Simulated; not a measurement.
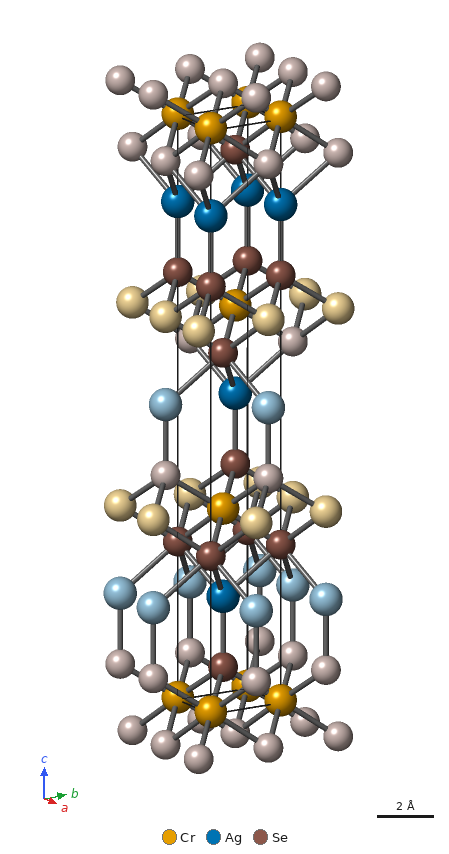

View slightly off an axis, drawn as a ball-and-stick model. The lines enclose the conventional unit cell; boundary atoms appear with their images. Every bond is drawn to its end, so some atoms lie outside the box, in fainter colours.

CrAgSe₂, space group R3m (No. 160), a = 3.754 Å, b = 3.754 Å, c = 21.083 Å, α = 90.00°, β = 90.00°, γ = 120.00°. The starting point was a structure as deposited in the Crystallography Open Database. Earlier steps of the study, as a rule a relaxation of our own, may have changed the cell and positions, so they can lie some per cent off the listed ones. It was run through an electronic-structure code as a DFT input.

This one geometry was computed with an electronic-structure code (DFT, plane waves, PAW) at five levels of theory: r2SCAN, HSE06, PBE with spin-orbit coupling, LDA and PBEsol.

Which level gives the highest pressure at this volume, and what does that say about its equilibrium volume?

Answer. Highest: HSE06 (-0.3 GPa) and PBE with spin-orbit coupling (0.0 GPa), which points to the largest equilibrium volume. Lowest, with the smallest volume: LDA (-6.8 GPa). Levels within 0.5 GPa of each other can't be told apart.

How does the band gap change with the level of theory?

Answer. LDA: a gap of 0.21 eV on the k-mesh; PBE with spin-orbit coupling: a gap of 0.22 eV on the k-mesh; PBEsol: a gap of 0.27 eV on the k-mesh; r2SCAN: a gap of 0.60 eV on the k-mesh; HSE06: a gap of 1.08 eV on the k-mesh.

Collect the results in a table.

Answer.
| level | cutoff (eV) | k-mesh of the run's cell | gap (eV) | pressure (GPa) | absolute moment (μB/atom) |
| --- | --- | --- | --- | --- | --- |
| r2SCAN | 500 | 10×10×10 | 0.60 | -0.6 | 0.90 |
| HSE06 | 420 | 6×6×6 | 1.08 | -0.3 | 0.94 |
| PBE with spin-orbit coupling | 420 | 10×10×10 | 0.22 | 0.0 | 0.86 |
| LDA | 420 | 10×10×10 | 0.21 | -6.8 | 0.85 |
| PBEsol | 420 | 10×10×10 | 0.27 | -4.1 | 0.86 |

Gaps are taken on the k-mesh or band path of each run.

Wall time of the runs with 4 atoms in the input: LDA single point, 21 s; PBEsol single point, 22 s; r2SCAN single point, 76 s; HSE06 single point, 3.5 min; PBE single point with spin-orbit coupling, 3.6 min. They ran on 4 threads of Arm Neoverse V2. Launch command: `dft run input.yaml --threads 4 --pin off --max-ram 7168MiB --backend cpu --events-out ev --progress --plain --runs-dir out`. The times give a sense of scale, and aren't a controlled comparison. The hosts were shared, and the program was a development build.
